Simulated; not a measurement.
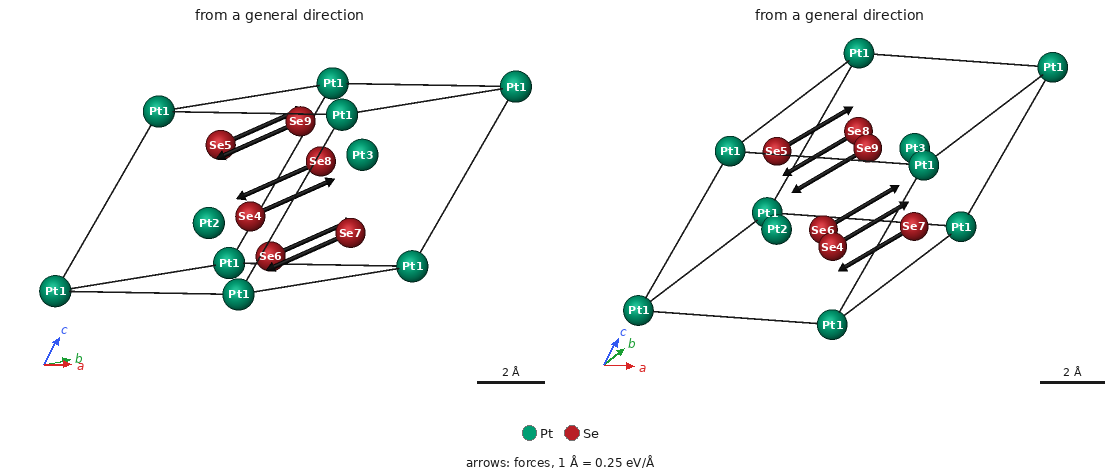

Crystal structure, spheres-only style, seen from two general directions. The edges of the simulation cell are marked. The arrows are the computed forces on the atoms.

System: PtSe₂. Computational set-up: DFT PBE+D3(BJ), scalar-relativistic, plane waves, PAW, a plane-wave cutoff of 420 eV, k-grid 12×12×12, Gaussian smearing of 0.15 eV, no spin polarisation.

Question: Would an optimiser stop at this geometry?

Answer: No. The atoms still feel forces of up to about 0.59 eV/Å, far above a usual threshold of 0.01 to 0.03 eV/Å.

The cell started as a structure as deposited in the Crystallography Open Database. Earlier steps of the study, as a rule a relaxation of our own, may have changed the cell and positions, so they can lie some per cent off the listed ones. It was the input of a calculation with the program.

The PBE+D3(BJ) single point behind this (9 atoms in its input) took 2.9 min of wall time on 2 threads of Arm Neoverse V2, with a peak memory of 2.8 GiB. The host was shared with other jobs. The program was a development build.
